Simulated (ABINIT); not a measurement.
System: Si₂Ni (space group Fm-3m).

Calculation (ABINIT 10.8.3): plane-wave DFT, collinear spins; energies at scaled volumes of the given cell, shape and fractions fixed, counted from the fit's minimum, third-order Birch-Murnaghan fit. All runs: collinear spin.

occupations Fermi–Dirac; smearing width 0.05 eV; wave cutoff 1116 eV.

Settings that differ: LDA: k mesh 5×5×5, potentials JTH-PAW-LDA-v2.0; PBE: k mesh 9×9×9, potentials JTH-PAW-PBE-v2.0.

Describe the result: the pressure against volume, with one curve for each functional. The cases: LDA; PBE.

The fitted equilibrium volumes, smallest first, are LDA 12.850, PBE 13.534 Å³/atom. The fitted bulk moduli, smallest first, are PBE 143.8, LDA 173.5 GPa. For LDA, the pressure falls from 6.75 GPa at volume 12.38 Å³/atom to −12.05 GPa at 13.96 Å³/atom, and changes sign near 12.84 Å³/atom. For PBE, the pressure falls from 15.12 GPa at volume 12.38 Å³/atom to −4.27 GPa at 13.96 Å³/atom, and changes sign near 13.53 Å³/atom.

LDA:
| volume (Å³/atom) | pressure (GPa) |
| --- | --- |
| 12.38 | 6.75 |
| 12.64 | 2.85 |
| 12.90 | −0.83 |
| 13.17 | −4.15 |
| 13.43 | −7.11 |
| 13.69 | −9.74 |
| 13.96 | −12.05 |

PBE:
| volume (Å³/atom) | pressure (GPa) |
| --- | --- |
| 12.38 | 15.12 |
| 12.64 | 11.08 |
| 12.90 | 7.40 |
| 13.17 | 4.05 |
| 13.43 | 1.01 |
| 13.69 | −1.76 |
| 13.96 | −4.27 |

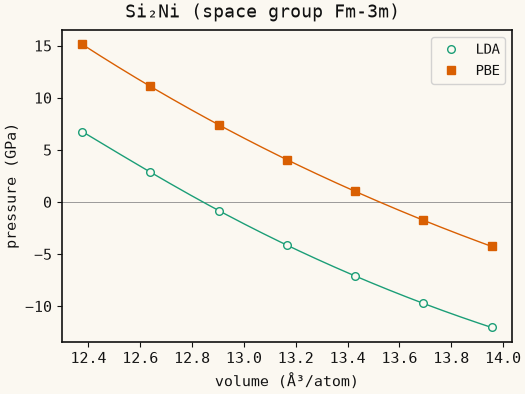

Keep in mind: pressures at fixed basis lie under the slope of the energies.

Wall times with 3 atoms in the input: LDA equation of state, 6.6 min on one thread of Arm Neoverse V2; PBE equation of state, 13 min on 4 MPI ranks of Arm Neoverse V1. Launch command of the longer: `mpirun --bind-to none -np 4 abinit run.abi > log 2>&1`. This isn't a like-for-like benchmark. The hosts were shared, so the times are rough.
